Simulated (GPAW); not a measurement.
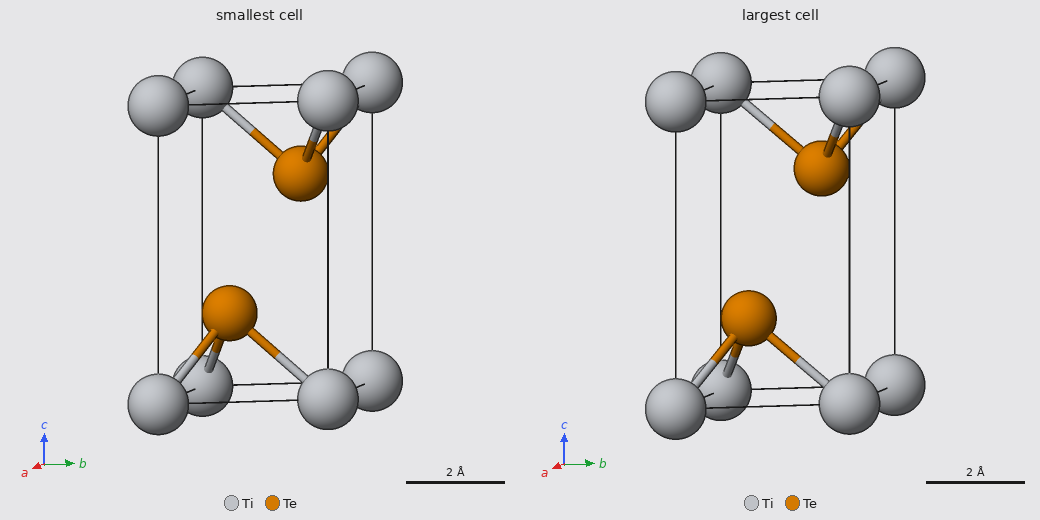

TiTe₂, cadmium iodide (CdI₂, 1T) type, space group P-3m1 (No. 164), relaxed (cell and atoms, zero pressure) with five choices of dispersion term on top of PBEsol; the smallest and the largest of the relaxed conventional cells are drawn to one scale (sticks follow a distance rule). The start was a structure as deposited in the Crystallography Open Database.

Alike in all runs: GPAW 26.7.0; functional PBEsol; potentials PAW data sets generated in the run's folder for this functional; cutoff 600 eV; k mesh 7 × 7 × 4 on the run's cell of 3 atoms; occupations fermi-dirac, width 0.05 eV; no spin polarisation; no spin-orbit coupling. All runs are metallic.

| level | volume (Å³/atom) | a (Å) | c (Å) |
| --- | --- | --- | --- |
| D3(BJ) | 23.33 | 3.619 | 6.171 |
| none | 25.17 | 3.705 | 6.353 |
| D3(BJ)-ATM | ? | ? | ? |
| D4 | 24.34 | 3.669 | 6.265 |
| D3 | 24.41 | 3.684 | 6.232 |

**Fill in the row of D3(BJ)-ATM.**

Volume 23.50 Å³/atom; a 3.626 Å; c 6.191 Å. That is between D3(BJ) and D4 in volume.

**Order the levels by the relaxed volume, smallest first.**

D3(BJ) (23.33 Å³/atom), D3(BJ)-ATM (23.50 Å³/atom), D4 (24.34 Å³/atom), D3 (24.41 Å³/atom), none (25.17 Å³/atom). Rows within a few tenths of a per cent can't be told apart.

Caveat: the grids may change between steps; the relaxed volumes lie -13 to -6 % from the starting cell; pairwise dispersion terms can overbind metals strongly.

Run times: 5 timed runs behind this (inputs of 3 atoms) took 4.1 to 6.2 min of wall time each (median 4.5 min), on one thread of Intel Xeon Platinum 8488C (Sapphire Rapids). Among them: PBEsol+D3 cell relaxation, 4.1 min; PBEsol cell relaxation, 4.5 min; PBEsol+D3(BJ) cell relaxation, 5.3 min; PBEsol+D4 cell relaxation, 6.2 min. The times give a sense of scale, and aren't a controlled comparison. The hosts were shared with other jobs, which can slow a run.
